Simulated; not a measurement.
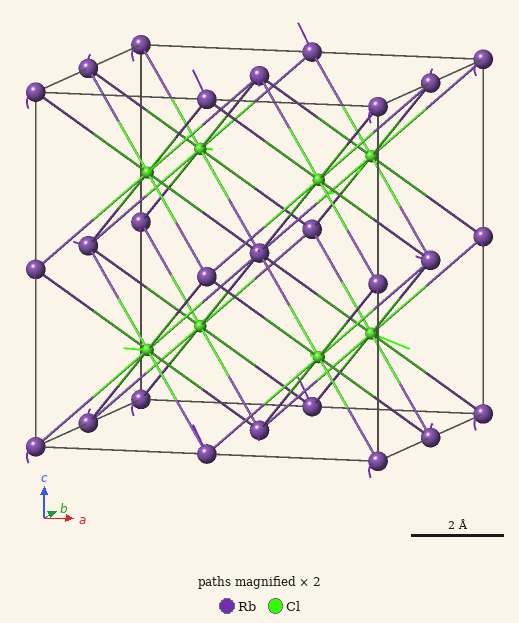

First-principles dynamics of a 16-atom cell of RbCl (built on the measured structure type), 80 fs long. Lines trace each atom's path, in the colour of its element; spheres stand at the starting positions. The excursions are magnified 2 times. Seen slightly off an axis in the simulation cell.

Theory: DFT, PBE, plane waves, PAW. Settings: plane-wave cutoff 420 eV; k-point mesh 2 × 2 × 2; Fermi-Dirac smearing 0.052 eV; constant energy (NVE); velocities drawn for 600 K; time step 2 fs.

What do the traces tell about the motion?

Answer. In the second half of the run the atoms are, in the root-mean-square, this far from where they began (common drift taken out): Cl 0.25 Å, Rb 0.22 Å. The run lasts only 80 fs, too short to tell vibration from diffusion. Over the second half the temperature averages 222 K (spread ±51 K). The first frame carries almost no forces, so kinetic energy first flows into potential energy: the temperature drops from 600 to 177 K within 70 fs, and without a thermostat its mean stays below the start. The potential energy is still drifting at the end, so the run hasn't reached equilibrium. The potential energy in the second half lies on average 45.9 meV per atom above the first frame. The total energy stays between 0 and 0.023 meV per atom of its start. A straight-line fit has a slope that amounts to +0.025 meV per atom over 80 fs (under 0.1 % of the mean kinetic energy), and the ripple about it is under 0.1 % of the kinetic energy's fluctuation. With a drift under 2 % and a ripple under 7 %, the integration is accurate.

The run took 3.2 min on 4 threads of Arm Neoverse N1, on a shared host, peak memory 1.4 GiB.
